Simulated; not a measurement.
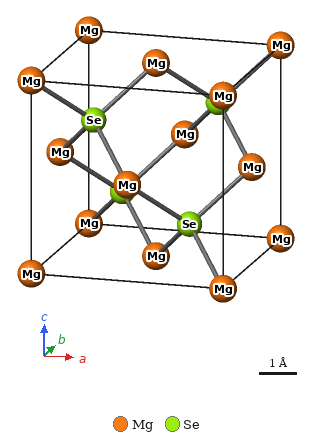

Lattice vibrations of a crystal of MgSe relaxed at 12 GPa, space group F-43m (No. 216), at the zone centre. Style: ball-and-stick. Shown: the conventional cell (4 times the calculation's cell), slightly off an axis. Lengths and directions refer to the drawn axes.

All numbers below come from DFT LDA, scalar-relativistic, plane waves, PAW.

Input file:
```yaml
crystal:
  lattice:
    - [0.0, 2.7763774145, 2.7763774145]
    - [2.7763774145, 0.0, 2.7763774145]
    - [2.7763774145, 2.7763774145, 0.0]
  atoms:
    - { symbol: Mg, position: [0.0, 0.0, 0.0] }
    - { symbol: Se, position: [0.25, 0.25, 0.25] }
basis:
  ecutwfc: 420
kpoints:
  mp_grid: { grid: [8, 8, 8] }
hamiltonian:
  xc: lda
scf:
  occupations: { method: fixed }
output:
  eigenvalues: true
phonons:
  method: dfpt
  dielectric: true
  rigid_motions: translations
  eigenvectors: true
```

Run as
```bash
dft run input.yaml --threads 1 --pin off --max-ram 1228MiB --backend cpu --events-out ev --progress --plain --runs-dir out
```

Frequencies are those without the non-analytic (LO–TO) term.

List the optical modes.

Answer. The calculation's cell holds 2 atoms, so there are 3 optical modes, in 1 level. The optical modes span T₂. No level is unstable.

| level | symmetry | frequency (cm⁻¹) | activity |
| --- | --- | --- | --- |
| 1 | T₂ | 354 | infrared- and Raman-active |

The displacement patterns (one member of each degenerate set):

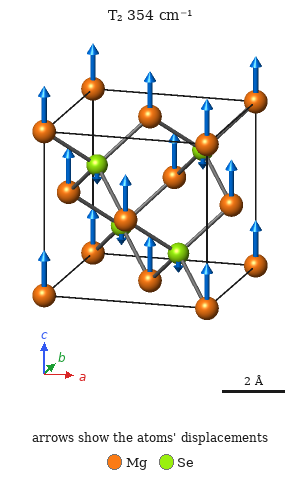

Time and hardware: the LDA phonon run behind this took 1.8 min (wall time) on one thread (processor not recorded). The program was a development build.
